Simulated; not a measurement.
# AlHO2: the cost of one run

Method: DFT PBE, scalar-relativistic, plane waves, PAW.

2 further runs of the same task are left out: 1 that didn't finish, 1 set aside as unsound or not needed. Runs told in other sessions of the task aren't counted.

## 1. Starting point

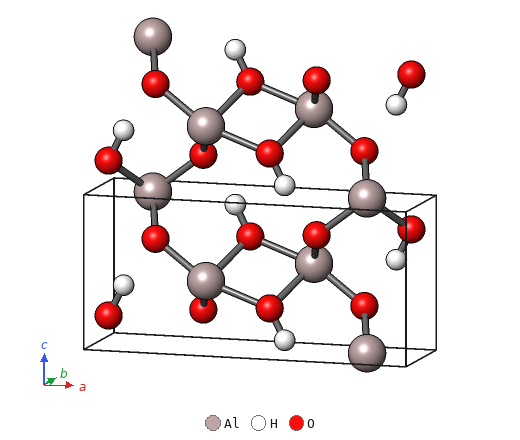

The starting structure, seen slightly off an axis (aluminium light grey, hydrogen white, oxygen red). 1×1×2 cells are drawn.

As a file:

```cif
data_structure
_symmetry_space_group_name_H-M 'P 1'
_symmetry_Int_Tables_number 1
_cell_length_a 9.3900
_cell_length_b 2.8330
_cell_length_c 4.3740
_cell_angle_alpha 90.000
_cell_angle_beta 90.000
_cell_angle_gamma 90.000
_cell_volume 116.36
loop_
_atom_site_label
_atom_site_type_symbol
_atom_site_fract_x
_atom_site_fract_y
_atom_site_fract_z
_atom_site_occupancy
Al1 Al 0.85580 0.25000 0.04520 1
Al2 Al 0.14420 0.75000 0.95480 1
Al3 Al 0.64420 0.75000 0.54520 1
Al4 Al 0.35580 0.25000 0.45480 1
H1 H 0.10000 0.25000 0.40000 1
H2 H 0.90000 0.75000 0.60000 1
H3 H 0.40000 0.75000 0.90000 1
H4 H 0.60000 0.25000 0.10000 1
O1 O 0.19940 0.25000 0.71040 1
O2 O 0.80060 0.75000 0.28960 1
O3 O 0.30060 0.75000 0.21040 1
O4 O 0.69940 0.25000 0.78960 1
O5 O 0.05360 0.25000 0.19900 1
O6 O 0.94640 0.75000 0.80100 1
O7 O 0.44640 0.75000 0.69900 1
O8 O 0.55360 0.25000 0.30100 1
```

This is candidate A: structure reported for this formula (Pnma, No. 62).

(A quick probe on a coarse mesh, which set the mesh and smearing, is not shown.)

## 3. A loose first relaxation (candidate A)

The input, input.yaml:

```yaml
crystal:
  lattice:
    - [9.39, 0.0, 0.0]
    - [0.0, 2.833, 0.0]
    - [0.0, 0.0, 4.374]
  atoms:
    - { symbol: Al, position: [0.8558, 0.25, 0.0452] }
    - { symbol: Al, position: [0.1442, 0.75, 0.9548] }
    - { symbol: Al, position: [0.6442, 0.75, 0.5452] }
    - { symbol: Al, position: [0.3558, 0.25, 0.4548] }
    - { symbol: H, position: [0.1, 0.25, 0.4] }
    - { symbol: H, position: [0.9, 0.75, 0.6] }
    - { symbol: H, position: [0.4, 0.75, 0.9] }
    - { symbol: H, position: [0.6, 0.25, 0.1] }
    - { symbol: O, position: [0.1994, 0.25, 0.7104] }
    - { symbol: O, position: [0.8006, 0.75, 0.2896] }
    - { symbol: O, position: [0.3006, 0.75, 0.2104] }
    - { symbol: O, position: [0.6994, 0.25, 0.7896] }
    - { symbol: O, position: [0.0536, 0.25, 0.199] }
    - { symbol: O, position: [0.9464, 0.75, 0.801] }
    - { symbol: O, position: [0.4464, 0.75, 0.699] }
    - { symbol: O, position: [0.5536, 0.25, 0.301] }
basis:
  ecutwfc: 420
kpoints:
  mp_grid: { grid: [2, 6, 4] }
hamiltonian:
  xc: pbe
scf:
  occupations: { method: gaussian, width: 0.1 }
  lower_state_search: "off"
output:
  forces: true
  stress: true
  eigenvalues: true
relax:
  adjacent_minimum: "off"
  f_tol: 0.04
  max_steps: 70
  cell: { stress_tol: 0.4 }
```

Run with:

```sh
dft run input.yaml --threads 1 --pin off --max-ram 2560MiB --backend cpu --events-out ev --progress --plain --runs-dir out
```

**Question.** How long does this run take on 1 thread of Arm Neoverse V1, shared host, and how much memory does it need?

About 1.7 min, with a peak of 0.42 GiB.
